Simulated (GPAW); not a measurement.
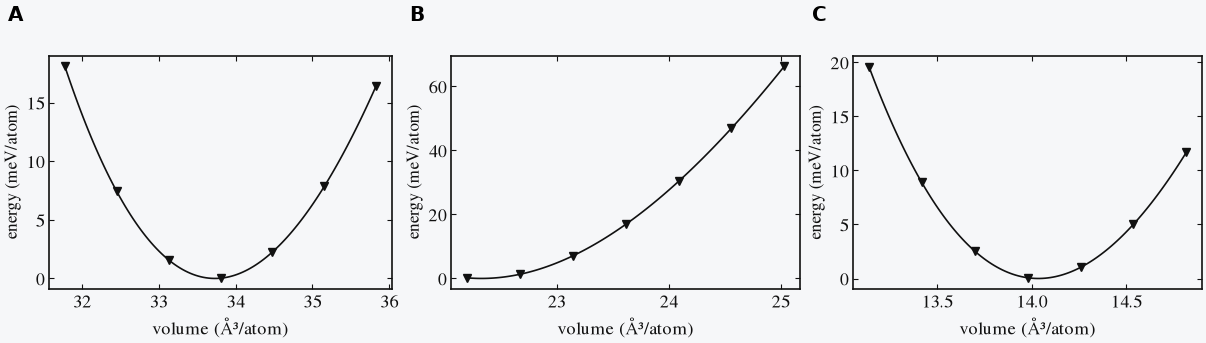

Each panel shows the energy against volume for one of these solids: InGaP₂, R3m (No. 160); Si, I4/mmm (No. 139); Sn, Fd-3m (No. 227).

How it was computed, with GPAW 26.7.0: PAW DFT in plane waves, on a grid or in atomic orbitals, no spin polarisation; energies at scaled volumes of the given cell, shape and fractions fixed, counted from the fit's minimum, third-order Birch-Murnaghan fit. Level: LDA.

Which panel belongs to which solid?

Answer. A is Sn (energy from 0.02 meV/atom to 18.09 meV/atom, V0 33.73 Å³/atom, B0 45.4 GPa); B is InGaP₂ (energy from 0.18 meV/atom to 66.30 meV/atom, V0 22.33 Å³/atom, B0 81.5 GPa); C is Si (energy from 0.04 meV/atom to 19.55 meV/atom, V0 14.04 Å³/atom, B0 95.9 GPa).

For InGaP₂, limits of the calculation: the atomic fractions, and in a volume scan the shape, are frozen while scaling, which makes layered, chain and framework solids too stiff.

For Si, limits of the calculation: the atomic fractions, and in a volume scan the shape, are frozen while scaling, which makes layered, chain and framework solids too stiff.

Run times: 3 timed runs behind this (LDA equation of state) took 82 s to 5.5 min of wall time each, on one thread of various AMD EPYC, Arm Neoverse and Intel Xeon processors. The hosts were shared, so the times are rough.
